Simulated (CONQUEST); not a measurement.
**Run report: PtSe2, converge calculation**

PtSe2 (P1, 6 atoms in the cell), computed with Kohn-Sham DFT of a periodic cell, LDA, PseudoDojo NC LDA, no spin polarisation (CONQUEST 1.3).

The structure derives from an entry of the Crystallography Open Database. It belongs to a series of runs on one base structure; here: grid_cutoff = 130.

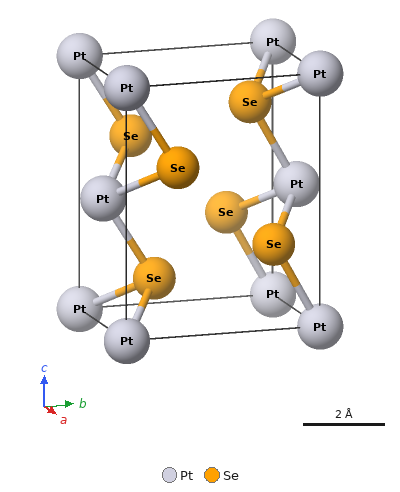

*The input geometry (ball-and-stick view of the cell of the calculation, seen slightly off an axis).*

Input file
```
IO.Title PtSe2
IO.Coordinates coords.dat
IO.FractionalAtomicCoords T
IO.Iprint 2
IO.Iprint_init 1
General.NumberOfSpecies 2
General.PseudopotentialType hamann
AtomMove.TypeOfRun static
AtomMove.FullStress T
Grid.GridCutoff 130
DM.SolutionMethod diagon
Diag.MPMesh T
Diag.GammaCentred T
Diag.MPMeshX 5
Diag.MPMeshY 4
Diag.MPMeshZ 3
Diag.kT 0.00183747
minE.SCTolerance 1e-6
SC.MaxIters 100
IO.AtomChargeOutput T
%block ChemicalSpeciesLabel
1 195.080 Pt
2 78.960 Se
%endblock
```

Hardware: 1 thread of AMD EPYC (Zen 5), 24 GiB of memory available, shared host.

Command:
```bash
OMP_NUM_THREADS=1 Conquest
```

Log
```
Simulation cell dimensions:     7.0373 a0 x     9.5658 a0 x    12.1890 a0

      Atomic coordinates (a0)
         Atom         X         Y         Z  Species
            1    3.3394    0.0867    6.0308        1
            2    6.8581    0.0867   12.1253        1
            3    0.0161    7.2816    4.1139        2
            4    3.5348    7.2816   10.2084        2
            5    0.0136    2.5477    8.1506        2
            6    3.5323    2.5477    2.0561        2

         Monkhorst-Pack mesh:   5 x   4 x   3 gamma-centred
        This calculation includes non-local pseudopotentials,
         with a maximum core radius of      7.20632768

    Job title: PtSe2
    Job to be run: static calculation

    Ground state search:
      Support functions represented with PAO basis
      1:1 PAO to SF mapping
      Non-spin-polarised electrons
      Solving for the K matrix using diagonalisation
      Using Fermi-Dirac smearing

    Integration grid size:     40 x   60 x   64

    Integration grid spacing:  0.176 a0 x 0.159 a0 x 0.190 a0

    Number of species:  2
    --------------------------------------------------------
    |   #  mass (au)  Charge (e)  SF Rad (a0)  NSF  Label  |
    --------------------------------------------------------
    |   1    195.080      18.000        7.428   19  Pt     |
    |   2     78.960      16.000        6.666   18  Se     |
    --------------------------------------------------------
          SCF tolerance:                 0.00000100
          SCF iterations:               100

    LibXC version:  6. 2. 2
    Using the LDA functional Slater exchange
    Using the LDA functional Perdew & Wang

           radial cut-off to be used is taken to be max PAO cut-off radius for this species:    7.206328

           greatest ang. mom. for making density from PAOs:  2

           radial cut-off to be used is taken to be max PAO cut-off radius for this species:    6.366323

           greatest ang. mom. for making density from PAOs:  2
    Minimum blocs/proc is     2400. Maximum blocs/proc is     2400
    set_atom_dens: In set_atomic_density, electrons :     100.000000000000
 matrix_size & matrix_size_padH =          110         110

    Screened ion int: energy:    -572.209206719088 Ha

    new_SC_potl: Starting.  Tolerance:  0.10000E-05

    PulayMixSC: Starting Pulay mixing, A_up =  0.500 A_dn =  0.500
    PulayMixSC: Spin non-polarised calculation.
          Harris-Foulkes Energy            :      -746.155674108751896 Ha
          GroundState Energy (E-(1/2)TS)   :      -746.155690249128725 Ha
          Free Energy (E-TS)               :      -746.155706389505667 Ha
          DFT Total Energy                 :      -745.907838097614103 Ha
          Total number of electrons        :       100.000000000002231
    PulayMixSC: Pulay iteration     1 residual:              0.23989E-02
          Harris-Foulkes Energy            :      -746.190044796597931 Ha
          GroundState Energy (E-(1/2)TS)   :      -746.190266746253997 Ha
          Free Energy (E-TS)               :      -746.190488695909949 Ha
          DFT Total Energy                 :      -745.768402641549073 Ha
          Total number of electrons        :       100.000036650958165
    PulayMixSC: Pulay iteration     2 residual:              0.19567E-02
          Harris-Foulkes Energy            :      -746.102345590380537 Ha
          GroundState Energy (E-(1/2)TS)   :      -746.102443790007669 Ha
          Free Energy (E-TS)               :      -746.102541989634801 Ha
          DFT Total Energy                 :      -746.062935884262743 Ha
          Total number of electrons        :       100.000046362447023
    PulayMixSC: Pulay iteration     3 residual:              0.87613E-03
          Harris-Foulkes Energy            :      -746.093534514488056 Ha
          GroundState Energy (E-(1/2)TS)   :      -746.093707692897510 Ha
          Free Energy (E-TS)               :      -746.093880871307078 Ha
          DFT Total Energy                 :      -746.092995698681989 Ha
          Total number of electrons        :       100.000069407349798
    PulayMixSC: Pulay iteration     4 residual:              0.73707E-04
          Harris-Foulkes Energy            :      -746.093482210837806 Ha
          GroundState Energy (E-(1/2)TS)   :      -746.093652830817973 Ha
          Free Energy (E-TS)               :      -746.093823450798027 Ha
          DFT Total Energy                 :      -746.093131609068337 Ha
          Total number of electrons        :       100.000070419684576
    PulayMixSC: Pulay iteration     5 residual:              0.50549E-04
          Harris-Foulkes Energy            :      -746.093401037465242 Ha
          GroundState Energy (E-(1/2)TS)   :      -746.093571231725605 Ha
          Free Energy (E-TS)               :      -746.093741425985854 Ha
          DFT Total Energy                 :      -746.093387495313891 Ha
          Total number of electrons        :       100.000071232177703
    PulayMixSC: Pulay iteration     6 residual:              0.12307E-04
          Harris-Foulkes Energy            :      -746.093395724714583 Ha
          GroundState Energy (E-(1/2)TS)   :      -746.093567205353907 Ha
          Free Energy (E-TS)               :      -746.093738685993230 Ha
          DFT Total Energy                 :      -746.093395234255922 Ha
          Total number of electrons        :       100.000070140876176
    PulayMixSC: Pulay iteration     7 residual:              0.28497E-05
          Harris-Foulkes Energy            :      -746.093395785782718 Ha
          GroundState Energy (E-(1/2)TS)   :      -746.093567045186660 Ha
          Free Energy (E-TS)               :      -746.093738304590602 Ha
          DFT Total Energy                 :      -746.093395778434115 Ha
          Total number of electrons        :       100.000070567254667
    PulayMixSC: Pulay iteration     8 residual:              0.71069E-06
    PulayMixSC: Reached SCF tolerance of  0.71069E-06 after      8 iterations
      | Number of electrons      =       100.000071
      |* band energy as 2Tr[K.H] =      -135.990168640713136 Ha
      |  screened ion-ion energy =      -572.209206719088229 Ha
      |  Ha correction           =         2.959864874173772 Ha
      |  XC correction           =       -40.853905099511543 Ha
      | GS Energy as E-(1/2)TS   =      -746.093567045186660 Ha
      | Free Energy as E-TS      =      -746.093738304590602 Ha
      |* Harris-Foulkes energy   =      -746.093395785782718 Ha
      |* DFT total energy        =      -746.093395778434115 Ha
      |  estimated accuracy      =        -0.000000007348604 Ha

    force: Forces on atoms (Ha/a0)
    force:  Atom   X              Y              Z
    force:     1   0.0356153585   0.0092433816   0.0184912145
    force:     2   0.0356153585   0.0092433816   0.0184912145
    force:     3  -0.0208186437  -0.0180641336  -0.0118377552
    force:     4  -0.0208186437  -0.0180641336  -0.0118377552
    force:     5  -0.0150693988   0.0088290301  -0.0065471297
    force:     6  -0.0150693988   0.0088290301  -0.0065471297

    force: Maximum force :        0.03561536(Ha/a0) on atom         2 in x direction
    force: Force Residual:        0.03132403 Ha/a0
    force: Total stress:         -4.72060110    -0.90671324    -0.54650269 GPa
                            -0.90671324    -2.11213127    -0.77134263
                            -0.54650269    -0.77134263    -3.43323979
    force: Average pressure:      3.42199072 GPa

    force: Finished force
    get_E_and_F: Change in energy during last step of electronic optimisation: -0.61068E-07

    BIBLIOGRAPHY: Please consider citing the following references in the conquest.bib file

    CONQUEST:         Bowler2002pt, Miyazaki2004, Nakata2020
    Basis:            Bowler2019
    DM:               Bowler:2006xr
    Pseudopotentials: Hamann2013, Bowler2019
    XC references from LibXC:
      P. A. M. Dirac.,  Math. Proc. Cambridge Philos. Soc. 26, 376 (1930)
```

File coords.dat
```
    7.0373400881     0.0000000000     0.0000000000
    0.0000000000     9.5657936429     0.0000000000
    0.0000000000     0.0000000000    12.1890305820
6
  0.4745245000   0.0090600000   0.4947745000 1 T T T
  0.9745245000   0.0090600000   0.9947745000 1 T T T
  0.0022850000   0.7612110000   0.3375070000 2 T T T
  0.5022850000   0.7612110000   0.8375070000 2 T T T
  0.0019370000   0.2663300000   0.6686840000 2 T T T
  0.5019370000   0.2663300000   0.1686840000 2 T T T
```

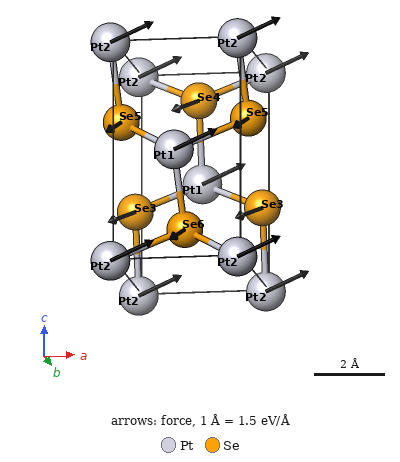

*Forces on the atoms as black arrows (ball-and-stick view of the cell of the calculation, seen at an oblique angle; atoms are numbered from 1 in the order of the input).*

The largest act on Pt1, Pt2 (2.12 eV/Å); Se3, Se4 (1.54 eV/Å); Se5, Se6 (0.96 eV/Å). The geometry is not a stationary point of this energy.

Results in brief

```json
{"quantity": "outcome", "value": "converged"}
{"quantity": "space group (tolerance 0.01 Å)", "value": "P1 (1)"}
{"quantity": "electrons treated", "value": "100"}
{"quantity": "free energy", "value": "−20302.2449 eV"}
{"quantity": "Fermi energy of the self-consistent step", "value": "−4.376 eV"}
{"quantity": "gap on the k-point mesh", "value": "none (metallic)"}
{"quantity": "pressure", "value": "3.42 GPa"}
{"quantity": "largest force (length of the vector)", "value": "2.118 eV/Å"}
{"quantity": "wall time", "value": "40 s"}
{"quantity": "peak memory", "value": "1.1 GiB"}
```

Notes

Spin–orbit coupling is left out, which matters for Pt.
